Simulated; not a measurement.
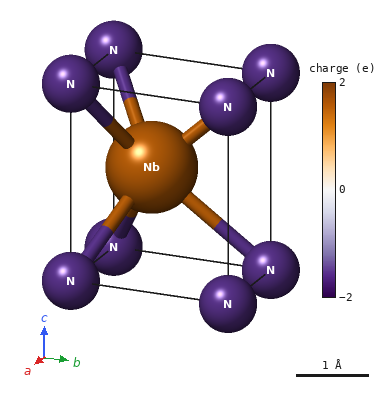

Drawn in the ball-and-stick manner and seen slightly off an axis. The outline marks the simulation cell. The atoms of this NbN cell are coloured by their Bader charge.

Computational set-up: DFT, PAW plane waves, PBE, spin-orbit, E_cut = 420 eV, Brillouin-zone sampling on an 11×11×10 mesh, Gaussian smearing of 0.26 eV, spinor wavefunctions. The pressure of the cell is 20 GPa.

Question: Describe the charge distribution among the elements.

Answer: Most positive: Nb; most negative: N. Charges: about Nb +1.5 e; N -1.5 e.

Note that this is a structure as deposited in the Crystallography Open Database, scaled to 99.3 % of the listed volume, and that it hasn't been relaxed. It went into a calculation with the program.

At this level of theory the cell isn't at rest (compressed, at 20 GPa), so its distances can differ from those at equilibrium, the more so the softer the solid.

Timing: the run behind this (2 atoms in its input) took 19 s on 2 threads (processor not recorded). The program was a development build.
